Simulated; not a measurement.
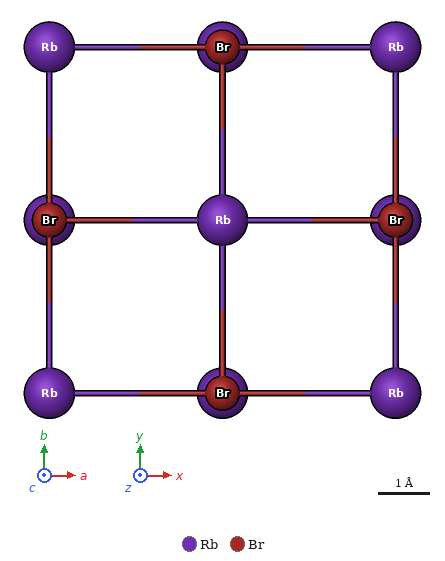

A scan of solid RbBr (Fm-3m): the cell is strained along x and oppositely along y, with the atoms kept at their fractional coordinates. x, y and z are the Cartesian axes of the input. The picture shows the reference cell. The picture is a ball-and-stick view of the conventional cell (4 times the calculation's cell), seen along the c axis. Lengths and directions refer to the drawn axes.

Level of theory: DFT PBE, scalar-relativistic, plane waves, PAW. Settings: plane-wave cutoff 420 eV; k-point mesh 6 × 6 × 6; occupations gaussian; smearing width 0.05 eV; no spin polarisation. Energies (free energies at the smearing named) are counted from the cell as listed in its source, which wasn't relaxed.

```xyz
2
Lattice="0.0000 3.4275 3.4275 3.4275 0.0000 3.4275 3.4275 3.4275 0.0000" Properties=species:S:1:pos:R:3 pbc="T T T"
Rb    0.0000    0.0000    0.0000
Br    3.4275    3.4275    3.4275
```

Question: Give the energy at each point (the strain: −0.1500, −0.1125, −0.0750, −0.0375, 0.0000, 0.0187, 0.0375, 0.0562, 0.0750, 0.0937, 0.1125, 0.1312, 0.1500).

Answer:
```tsv
strain	ΔE (meV/atom)
−0.1500	266.4
−0.1125	131.3
−0.0750	52.8
−0.0375	12.4
0.0000	0.0
0.0187	3.0
0.0375	12.4
0.0562	28.6
0.0750	52.8
0.0937	86.2
0.1125	131.3
0.1312	190.0
0.1500	266.4
```

Points that are alike by symmetry were computed once.

Of the computed points the lowest is at the strain 0.00, 0.0 meV/atom. The end points stand at 266.4 meV/atom (−0.15) and 266.4 meV/atom (0.15). The unrelaxed reference is under a pressure of 1.0 GPa. The distortion takes the space group from Fm-3m to Fmmm. At the strain −0.15 the cell of the drawing goes a 6.855 → 5.827 Å, b 6.855 → 7.883 Å.

As a plot (hollow markers are points alike by symmetry):

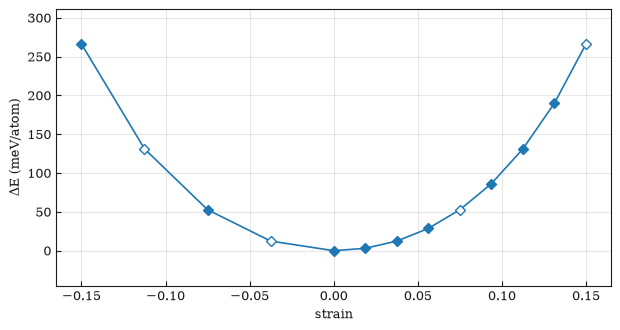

Cost: 9 of the runs behind this (PBE single point; inputs of 2 atoms) took 1.3 to 3 s of wall time each (median 2.9 s), on one thread (processor not recorded). The program was a development build.
